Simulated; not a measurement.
## Single-point calculation, with input and output: Co$_{4}$NiSi$_{8}$ (part 2 of 3)

Continued. System: Co$_{4}$NiSi$_{8}$ (slab, 13 atoms in the cell). Method: DFT PBEsol, scalar-relativistic, plane waves, PAW, spin-polarised; cutoff 420 eV, 8×6×1 k-mesh, Gaussian smearing of 0.1 eV, collinear spins. The structure derives from an entry of the Crystallography Open Database. It belongs to a series of runs on one base structure; here: Ni lifted by +2.00 A from its best place.

Geometry of the input (Å; fractional positions):
```
3.7565  0.0000  0.0000
0.0000  5.3125  0.0000
0.0000  0.0000  24.6348
Co 0.5000  0.5000  0.3450
Si 0.0000  0.7500  0.3450
Si 0.0000  0.2500  0.3450
Co 0.0000  0.0000  0.4213
Si 0.5000  0.2500  0.4213
Si 0.5000  0.7500  0.4213
Co 0.5000  0.5000  0.4969
Si 0.0000  0.7520  0.4985
Si 0.0000  0.2480  0.4985
Co 0.0000  0.0000  0.5745
Si 0.5000  0.2493  0.5718
Si 0.5000  0.7507  0.5718
Ni 0.0000  0.5000  0.6552
```

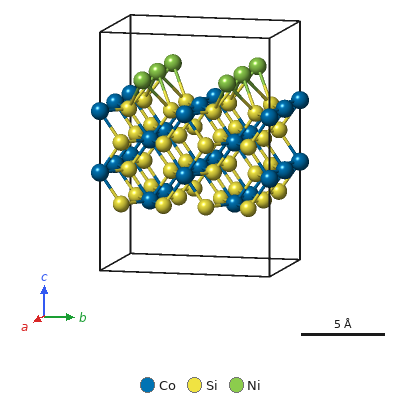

Fig. 1: The input geometry (ball-and-stick view of the 2 × 2 repeat of the cell, with the vacuum cut short, seen slightly off an axis). An atom can appear more than once, as a periodic image.

## Log, continued
```
SCF iter   1: F=—  HF=-31142.564010 eV  |F-HF|=—  |Δ(HF+E_count)|=         —  Δρ=2.40e-2 (↑2.06e-2 ↓2.40e-2)  dr2=2.59e1  dr2_m=4.08e-1  M=1.412 μB ∫|m|=1.657 μB  β_m=1.00  ethr=3.10e-3  p=0.000 e·Å  D=1.24e-7 V/Å  ΔV_dip=-0.00 eV  dr2_dipole=2.40e0  V_vac-E_F(+/−)=7.05/7.05 eV  ⟨swp⟩=10.5  Hψ=15294  notcnv=0  defer=25
Mixer restart at iter 1: flushing history
efield: sawtooth ramp at fractional position 0.9801 (placed from the atoms, in the widest stretch of the axis that holds none; the zero of the levels goes with the place), width 0.0400; the density the first Hamiltonian is built on has a dipole p = 0.000 e·Å; the dipole correction subtracts the counter field D = 1.24e-7 V/Å, which shifts the + side's vacuum level by -0.00 eV against the − side's; the planar-averaged density in the ramp window peaks in size at 1.0e-6 e/Å³
preconditioner: auto → LDOS  [metal: Δε(μ)=0.031 eV  Ē_g=6.283 eV  σ=0.100 eV  W_gap=0.17  n_scr=88 (ndim 8)  ℏωp=14.8 eV  f_vac=0.562  D(μ)=10.76/eV (n_scr^D=58)]
spin=Collinear: LDOS preconditioning applied to the charge; magnetization (m = ρ↑ − ρ↓) channel mixes plain (no charge-response kernel on spin).
SCF iter   2: F=—  HF=-31141.960058 eV  |F-HF|=—  |Δ(HF+E_count)|=   6.04e-1  Δρ=1.19e-2 (↑1.06e-2 ↓1.19e-2)  dr2=5.11e0  dr2_m=1.16e-1  M=1.212 μB ∫|m|=1.469 μB  β_m=0.43  ethr=3.10e-3  p=0.052 e·Å  D=1.90e-2 V/Å  ΔV_dip=-0.47 eV  dr2_dipole=5.41e-1  V_vac-E_F(+/−)=5.57/6.04 eV  ⟨swp⟩=3.4  Hψ=5257  notcnv=0  defer=269
density mixer auto → msr1: a metal under ldos (density of states about μ 1.72 of a free-electron gas's, 88 screened modes)
SCF iter   3: F=—  HF=-31146.828130 eV  |F-HF|=—  |Δ(HF+E_count)|=    4.87e0  Δρ=8.30e-3 (↑6.78e-3 ↓8.30e-3)  dr2=4.75e-1  dr2_m=1.21e-1  M=1.002 μB ∫|m|=1.193 μB  β_m=0.49  ethr=3.10e-3  p=0.119 e·Å  D=4.39e-2 V/Å  ΔV_dip=-1.08 eV  dr2_dipole=7.65e-3  V_vac-E_F(+/−)=4.16/5.24 eV  ⟨swp⟩=3.4  Hψ=5200  notcnv=0  defer=266
SCF iter   4: F=—  HF=-31147.795376 eV  |F-HF|=—  |Δ(HF+E_count)|=   9.67e-1  Δρ=6.30e-3 (↑3.97e-3 ↓6.30e-3)  dr2=1.38e-1  dr2_m=9.67e-2  M=0.939 μB ∫|m|=1.106 μB  β_m=0.75  ethr=4.03e-4  p=0.115 e·Å  D=4.22e-2 V/Å  ΔV_dip=-1.04 eV  dr2_dipole=5.84e-5  V_vac-E_F(+/−)=4.10/5.14 eV  ⟨swp⟩=2.9  Hψ=5043  notcnv=0  defer=236
SCF iter   5: F=—  HF=-31148.547266 eV  |F-HF|=—  |Δ(HF+E_count)|=   7.52e-1  Δρ=3.84e-3 (↑3.84e-3 ↓2.99e-3)  dr2=1.48e-1  dr2_m=2.46e-3  M=0.885 μB ∫|m|=1.027 μB  β_m=0.68  ethr=1.17e-4  p=0.123 e·Å  D=4.51e-2 V/Å  ΔV_dip=-1.11 eV  dr2_dipole=1.18e-2  V_vac-E_F(+/−)=3.95/5.06 eV  ⟨swp⟩=2.8  Hψ=6061  notcnv=0  defer=236
SCF iter   6: F=—  HF=-31148.525991 eV  |F-HF|=—  |Δ(HF+E_count)|=   2.13e-2  Δρ=2.73e-3 (↑1.19e-3 ↓2.73e-3)  dr2=1.18e-2  dr2_m=1.60e-2  M=0.786 μB ∫|m|=0.921 μB  β_m=0.84  ethr=1.17e-4  p=0.124 e·Å  D=4.56e-2 V/Å  ΔV_dip=-1.12 eV  dr2_dipole=6.46e-4  V_vac-E_F(+/−)=3.90/5.02 eV  ⟨swp⟩=2.1  Hψ=4927  notcnv=0  defer=248
SCF iter   7: F=—  HF=-31148.529758 eV  |F-HF|=—  |Δ(HF+E_count)|=   3.77e-3  Δρ=7.96e-4 (↑7.96e-4 ↓7.94e-4)  dr2=7.88e-3  dr2_m=1.14e-3  M=0.747 μB ∫|m|=0.870 μB  β_m=0.81  ethr=9.99e-6  p=0.132 e·Å  D=4.87e-2 V/Å  ΔV_dip=-1.20 eV  dr2_dipole=1.89e-3  V_vac-E_F(+/−)=3.81/5.01 eV  ⟨swp⟩=3.0  Hψ=5788  notcnv=0  defer=249
SCF iter   8: F=—  HF=-31148.528910 eV  |F-HF|=—  |Δ(HF+E_count)|=   8.48e-4  Δρ=5.65e-4 (↑3.39e-4 ↓5.65e-4)  dr2=2.76e-3  dr2_m=3.30e-4  M=0.730 μB ∫|m|=0.851 μB  β_m=0.81  ethr=6.67e-6  p=0.129 e·Å  D=4.75e-2 V/Å  ΔV_dip=-1.17 eV  dr2_dipole=5.27e-4  V_vac-E_F(+/−)=3.84/5.01 eV  ⟨swp⟩=2.0  Hψ=4387  notcnv=0  defer=248
SCF iter   9: F=—  HF=-31148.529380 eV  |F-HF|=—  |Δ(HF+E_count)|=   4.69e-4  Δρ=4.17e-4 (↑2.17e-4 ↓4.17e-4)  dr2=1.22e-3  dr2_m=1.10e-4  M=0.729 μB ∫|m|=0.849 μB  β_m=0.70  ethr=2.34e-6  p=0.128 e·Å  D=4.71e-2 V/Å  ΔV_dip=-1.16 eV  dr2_dipole=1.18e-4  V_vac-E_F(+/−)=3.85/5.01 eV  ⟨swp⟩=2.8  Hψ=5022  notcnv=0  defer=249
SCF iter  10: F=—  HF=-31148.529274 eV  |F-HF|=—  |Δ(HF+E_count)|=   1.05e-4  Δρ=8.14e-5 (↑5.29e-5 ↓8.14e-5)  dr2=6.92e-5  dr2_m=6.30e-6  M=0.733 μB ∫|m|=0.852 μB  β_m=0.68  ethr=1.03e-6  p=0.128 e·Å  D=4.70e-2 V/Å  ΔV_dip=-1.16 eV  dr2_dipole=1.23e-5  V_vac-E_F(+/−)=3.86/5.02 eV  ⟨swp⟩=2.0  Hψ=4128  notcnv=0  defer=248
SCF iter  11: F=—  HF=-31148.529279 eV  |F-HF|=—  |Δ(HF+E_count)|=   5.20e-6  Δρ=4.84e-5 (↑2.54e-5 ↓4.84e-5)  dr2=1.25e-5  dr2_m=4.85e-6  M=0.731 μB ∫|m|=0.851 μB  β_m=0.80  ethr=5.86e-8  p=0.127 e·Å  D=4.69e-2 V/Å  ΔV_dip=-1.15 eV  dr2_dipole=3.09e-6  V_vac-E_F(+/−)=3.86/5.02 eV  ⟨swp⟩=2.6  Hψ=5287  notcnv=0  defer=248
SCF iter  12: F=—  HF=-31148.529291 eV  |F-HF|=—  |Δ(HF+E_count)|=   1.20e-5  Δρ=1.91e-5 (↑1.91e-5 ↓1.53e-5)  dr2=3.98e-6  dr2_m=3.95e-7  M=0.730 μB ∫|m|=0.849 μB  β_m=0.73  ethr=1.06e-8  p=0.127 e·Å  D=4.68e-2 V/Å  ΔV_dip=-1.15 eV  dr2_dipole=2.01e-9  V_vac-E_F(+/−)=3.86/5.01 eV  ⟨swp⟩=2.3  Hψ=4760  notcnv=0  defer=247
SCF iter  13: F=—  HF=-31148.529292 eV  |F-HF|=—  |Δ(HF+E_count)|=   5.34e-7  Δρ=1.06e-5 (↑8.04e-6 ↓1.06e-5)  dr2=1.12e-6  dr2_m=3.14e-8  M=0.729 μB ∫|m|=0.848 μB  β_m=0.64  ethr=3.37e-9  p=0.127 e·Å  D=4.68e-2 V/Å  ΔV_dip=-1.15 eV  dr2_dipole=5.46e-8  V_vac-E_F(+/−)=3.86/5.01 eV  ⟨swp⟩=2.4  Hψ=5218  notcnv=0  defer=248
SCF iter  14: F=—  HF=-31148.529293 eV  |F-HF|=—  |Δ(HF+E_count)|=   9.02e-7  Δρ=2.69e-6 (↑2.21e-6 ↓2.69e-6)  dr2=5.19e-8  dr2_m=1.38e-8  M=0.729 μB ∫|m|=0.848 μB  β_m=0.81  ethr=9.51e-10  p=0.127 e·Å  D=4.68e-2 V/Å  ΔV_dip=-1.15 eV  dr2_dipole=4.83e-10  V_vac-E_F(+/−)=3.86/5.01 eV  ⟨swp⟩=2.8  Hψ=5383  notcnv=0  defer=248
SCF iter  15: F=—  HF=-31148.529293 eV  |F-HF|=—  |Δ(HF+E_count)|=   1.69e-7  Δρ=2.76e-6 (↑1.60e-6 ↓2.76e-6)  dr2=4.53e-8  dr2_m=1.27e-8  M=0.729 μB ∫|m|=0.848 μB  β_m=0.91  ethr=4.40e-11  p=0.127 e·Å  D=4.68e-2 V/Å  ΔV_dip=-1.15 eV  dr2_dipole=3.70e-9  V_vac-E_F(+/−)=3.86/5.01 eV  ⟨swp⟩=3.5  Hψ=6229  notcnv=0  defer=248
SCF iter  16: F=—  HF=-31148.529293 eV  |F-HF|=—  |Δ(HF+E_count)|=   4.04e-8  Δρ=1.73e-6 (↑1.29e-6 ↓1.73e-6)  dr2=2.16e-8  dr2_m=2.29e-9  M=0.729 μB ∫|m|=0.848 μB  β_m=0.84  ethr=3.83e-11  p=0.127 e·Å  D=4.68e-2 V/Å  ΔV_dip=-1.15 eV  dr2_dipole=4.08e-10  V_vac-E_F(+/−)=3.86/5.01 eV  ⟨swp⟩=2.0  Hψ=4801  notcnv=0  defer=248
SCF iter  17: F=—  HF=-31148.529293 eV  |F-HF|=—  |Δ(HF+E_count)|=   1.85e-9  Δρ=2.90e-6 (↑7.89e-7 ↓2.90e-6)  dr2=7.52e-8  dr2_m=8.49e-9  M=0.729 μB ∫|m|=0.848 μB  β_m=0.79  ethr=1.83e-11  p=0.127 e·Å  D=4.68e-2 V/Å  ΔV_dip=-1.15 eV  dr2_dipole=1.48e-8  V_vac-E_F(+/−)=3.86/5.01 eV  ⟨swp⟩=24.0  Hψ=26594  notcnv=0
SCF iter  18: F=-31148.529293 eV  HF=-31148.529293 eV  |F-HF|=4.37e-11  |Δ(HF+E_count)|=   2.03e-9  Δρ=3.84e-7 (↑1.61e-7 ↓3.84e-7)  dr2=1.71e-9  dr2_m=1.90e-10  M=0.729 μB ∫|m|=0.848 μB  ethr=1.83e-11  p=0.127 e·Å  D=4.68e-2 V/Å  ΔV_dip=-1.15 eV  dr2_dipole=2.85e-10  V_vac-E_F(+/−)=3.86/5.01 eV  ⟨swp⟩=9.3  Hψ=17196  notcnv=0
SCF 1 converged in 18 iterations: F = -31148.529293 eV  dr2 = 1.71e-9
  greatest PAW one-centre occupation: 1.003 electrons in one spin orbital (limit 2), on the Ni atom at site 12 (counted from 0), in its partial waves of l = 1
WARN: The output density's exchange-correlation potential varies sharply where the density is thin. Do not read a vacuum level from v_tot or v_xc, or from such a field of the output density. On a cell that repeats whose density bears no net charge and no dipole along the vacuum's axis use v_es (v_loc + v_h of the components); under efield.dipole_correction with no amplitude use v_es + v_field, which holds any external_charges[].barrier, or the levels of the report's work_function block, which leave it out; under a non-zero efield.amplitude the vacuum is tilted and has no level; on a cell that repeats and bears such a dipole with no correction it is tilted too, and efield.dipole_correction with no amplitude gives each side of its ramp a level where efield: is served; in a cell that repeats whose density bears a net charge (total_charge, or a fill off its count) it is curved and has none; of a slab under crystal.periodic whose density bears no net charge use v_es, which has a level on each side, short of where the two are joined; of another it falls or rises all the way out and has none; of a slab beside external_charges read slab_vacuum_level instead, which it has where they leave it neutral. The grid or the basis barely resolves most such structure, and the values can differ between equally converged runs; as a rule a tighter scf.convergence.dr2_threshold does not remove it. Where the density itself ripples (under the LDA too) a higher basis.ecutwfc lessens it. The files hold the spikes' plane waves up to the density's cutoff. Files: v_tot_of_output_density and the like, and their columns of v_z.tsv (output.write_potential); v_xc_of_output_density and the like, and their columns of v_comp_z.tsv (output.write_potential_components). Measured: with its Gaussian average of σ = 0.25 Å subtracted twice, the exchange-correlation potential is over 0.1 eV at 217 of the grid points where the equally averaged density (valence and model cores) is under 1e-3 e/Å³, and 0.503 eV at the most among them, at an averaged density of 4.7e-9 e/Å³. The input density's (outcome.potential() and, of a run that writes arrays, v_tot and v_xc) is over 0.1 eV, so measured, at 10 points of its own thin density, 0.256 eV at the most. See output.write_potential in the manual, Limitations
SCF converged after 18 iterations
Magnetization: 0.7287 μB (59.3644 up, 58.6356 down)
Absolute magnetization: 0.8542 μB (∫|ρ↑−ρ↓|, with the PAW one-centre terms)
Spin contamination: 0.1368 ħ² per cell (⟨S²⟩ above its minimum at these occupations)
Per-site moments (μB) at R_I (Å): [(0.005566444714219034, 0.9489081612234918), (0.0013065194760925557, 0.9489081612234918), (0.001306519476092657, 0.9489081612234918), (0.004521549737956123, 0.9489081612234916), (-0.0005366471810753434, 0.9435228785171512), (-0.0005366471810754315, 0.9435228785171512), (0.005839744610533947, 0.9385749736823396), (-0.0008120716543644787, 0.9444453153185899), (-0.0008120716543645282, 0.9444453153185899), (0.013051450281995494, 0.9444453153185899), (0.004042380454135988, 0.9385749736823396), (0.004042380454135934, 0.9385749736823398), (0.6891459236105633, 1.2728594691424233)]
Free energy (F): -31148.529293 eV
Harris-Foulkes:  -31148.529293 eV  (|F-HF|=4.37e-11)
Internal energy: -31148.481694 eV  (E = F + TS)
E sigma→0 (E₀):  -31148.505493 eV
Entropy (-TS):   -0.047599 eV (-3.661 meV/atom)
Fermi energy:    1.482870 eV
Dipole field:    D = 0.046824 V/Å  (p = 0.127215 e·Å, saw-weighted, corrected)
Work function:   Φ+ = 3.8606 eV   Φ− = 5.0141 eV
Levels:          The Fermi level and band energies are counted from a zero that moves with the ramp; work functions are not
--- Per-component energies (eV) ---
  E_band       = -2816.166216
  E_kinetic    = 2458.163152
  E_local      = -125395.313747  (includes V_loc(G=0)·N_el)
  E_nonlocal   = 2676.048166
  E_hartree    = 60644.150676
  E_xc         = -1158.907502
  E_vxc        = -1310.099940  (∫ρ·V_xc dr)
  E_paw        = -11537.870564  (= ΣΔE_a)
  E_vpaw       = -2534.759388  (= ΣTr[D̂ρ^β])
  E_aug_tail   = 0.000812  (compensation charges beyond the density's cutoff)
  E_efield     = 0.002978  (sawtooth field / dipole correction)
  E_vefield    = 1.488353  (∫n·V_field dr)
  E_ewald      = 41164.040883
  E_core_change = 1.203451  (= ΣΔE_core)
  E_smearing   = -0.047599  (= −TS)
  E_closure    = -0.000000  (closes the sum)
  Σ components = -31148.529293   (vs F -31148.529293, Δ=0.00e0)
--- Forces (eV/Å), atoms counted from 1 ---
  atom   1  Co    -0.00000000     0.00000000    -0.15647576
  atom   2  Si     0.00000000     0.03757261     0.34124082
  atom   3  Si     0.00000000    -0.03757261     0.34124082
  atom   4  Co     0.00000000     0.00000000     0.18309007
  atom   5  Si    -0.00000000     0.05460495    -0.32870880
  atom   6  Si    -0.00000000    -0.05460495    -0.32870880
  atom   7  Co     0.00000000     0.00000000     0.42117968
  atom   8  Si    -0.00000000     0.07169018    -0.14607897
  atom   9  Si    -0.00000000    -0.07169018    -0.14607897
  atom  10  Co     0.00000000     0.00000000     0.49410185
  atom  11  Si     0.00000000     0.39454696     0.94300719
  atom  12  Si     0.00000000    -0.39454696     0.94300719
  atom  13  Ni    -0.00000000     0.00000000    -2.56081471
  max |Σ_I F_I| component: 1.63e-6 eV/Å
--- Stress (GPa, compression-positive) ---
       -2.747632      -0.000000      -0.000000
       -0.000000      -2.537708      -0.000000
       -0.000000      -0.000000      -2.169116
  P = ⅓ Tr σ = -2.4848 GPa (-24.848 kbar)
--- Band table (eV; the first three rows and the last of 40) ---
  k-point 0 ↑: bands = ["-100.6542", "-93.1365", "-92.9831", "-92.8339", "-92.7733", "-61.3000", "-61.2901", "-61.1139", "-56.6319", "-56.6244", "-56.5289", "-56.4895", "-56.4396", "-56.4008", "-56.3706", "-56.3036", "-56.2719", "-56.2703", "-56.2049", "-56.1519", "-11.3398", "-9.8965", "-7.6932", "-7.2399", "-6.0568", "-5.7109", "-5.3651", "-4.2058", "-4.1810", "-2.9746", "-2.6400", "-2.4584", "-2.1129", "-2.0236", "-1.7471", "-1.7258", "-1.4737", "-1.3766", "-0.9732", "-0.8990", "-0.8911", "-0.8154", "-0.6127", "-0.4710", "-0.3794", "-0.0281", "0.0582", "0.1387", "0.3164", "0.3446", "0.3459", "0.4146", "0.5126", "0.5789", "0.5850", "0.7006", "0.8005", "1.1990", "1.8052", "2.0208", "2.8071", "3.0291", "3.5807", "4.0797", "4.1463", "4.4693", "4.7124", "5.0619", "5.1047", "5.2261", "5.4288", "5.6475", "5.6809"]
  k-point 1 ↑: bands = ["-100.6542", "-93.1365", "-92.9831", "-92.8339", "-92.7733", "-61.3000", "-61.2901", "-61.1139", "-56.6319", "-56.6244", "-56.5289", "-56.4895", "-56.4396", "-56.4008", "-56.3706", "-56.3036", "-56.2719", "-56.2703", "-56.2049", "-56.1519", "-11.1982", "-9.7620", "-8.0299", "-7.6029", "-6.6886", "-5.5384", "-4.7769", "-4.4674", "-3.5162", "-3.0435", "-2.6557", "-2.4768", "-2.1456", "-2.0825", "-1.7690", "-1.6682", "-1.5649", "-1.1565", "-0.9689", "-0.7714", "-0.7029", "-0.6891", "-0.5322", "-0.3887", "-0.2754", "-0.0622", "0.0924", "0.1314", "0.2052", "0.3674", "0.3990", "0.5495", "0.5584", "0.5784", "0.6268", "0.6963", "1.1240", "1.2051", "1.5323", "2.0610", "2.6401", "3.4196", "3.5192", "3.5943", "3.6381", "3.8431", "4.2533", "5.1107", "5.2881", "5.3334", "5.6364", "5.7692", "5.8646"]
  k-point 2 ↑: bands = ["-100.6542", "-93.1365", "-92.9831", "-92.8339", "-92.7733", "-61.3000", "-61.2901", "-61.1139", "-56.6319", "-56.6244", "-56.5289", "-56.4895", "-56.4396", "-56.4008", "-56.3706", "-56.3036", "-56.2719", "-56.2703", "-56.2049", "-56.1519", "-10.7761", "-9.3635", "-9.1438", "-7.8920", "-7.0397", "-5.6949", "-5.1478", "-3.8709", "-3.0357", "-2.6016", "-2.5120", "-2.3650", "-2.3087", "-1.9739", "-1.8735", "-1.6723", "-1.4475", "-0.9557", "-0.9060", "-0.6559", "-0.5140", "-0.4711", "-0.3145", "-0.2479", "-0.0663", "-0.0295", "0.0833", "0.0953", "0.3093", "0.4128", "0.4813", "0.6051", "0.6163", "0.7163", "0.7242", "0.9667", "1.2584", "1.2759", "1.6429", "2.1776", "2.2016", "2.4298", "2.6378", "3.2323", "3.6449", "4.0025", "4.3588", "4.9582", "5.0941", "5.1846", "5.3000", "5.5260", "5.6670"]
  k-point 19 ↓: bands = ["-99.8886", "-93.1285", "-92.9781", "-92.8184", "-92.7665", "-60.4915", "-60.4845", "-60.4789", "-56.6243", "-56.6197", "-56.5194", "-56.4837", "-56.4332", "-56.3997", "-56.3650", "-56.2879", "-56.2707", "-56.2621", "-56.1822", "-56.1428", "-7.9900", "-7.9696", "-7.5319", "-7.4955", "-6.7422", "-6.6849", "-6.6157", "-6.5412", "-3.7013", "-3.5633", "-3.4937", "-3.4523", "-2.0004", "-1.9678", "-1.9576", "-1.7994", "-1.1697", "-1.1395", "-0.9210", "-0.8652", "-0.6101", "-0.6003", "-0.4564", "-0.4006", "-0.2819", "-0.2455", "-0.1219", "-0.0527", "0.1590", "0.2266", "0.3209", "0.5895", "0.8098", "0.8795", "1.0039", "1.0137", "1.0715", "1.1767", "1.3638", "1.4593", "1.4848", "2.6358", "2.9719", "3.2840", "3.5358", "3.6260", "4.7717", "4.7828", "5.1352", "5.1678", "5.2197", "5.3050", "5.3674"]
--- Löwdin populations: 13 sites ---
  site symbol       q [e]    m [muB]
     0     Co     16.6709     0.0063
     1     Si      4.0511     0.0049
     2     Si      4.0511     0.0049
     3     Co     16.7266     0.0041
     4     Si      3.9233    -0.0015
     5     Si      3.9233    -0.0015
     6     Co     16.7247     0.0053
     7     Si      3.9165    -0.0034
     8     Si      3.9165    -0.0034
     9     Co     16.6945     0.0113
    10     Si      4.1260     0.0130
    11     Si      4.1260     0.0130
    12     Ni     17.6582     0.6880
  spilling = 0.012640 (of n_electrons = 118.000000)
```

Run time: the PBEsol single point behind this (13 atoms in its input) took 85 s (wall time) on 4 threads of Arm Neoverse V2, with a peak memory of 1.8 GiB. The command was `dft run input.yaml --threads 4 --pin off --max-ram 10240MiB --backend cpu --events-out ev --progress --plain --runs-dir out`. The host was shared with other jobs. The program was a development build.
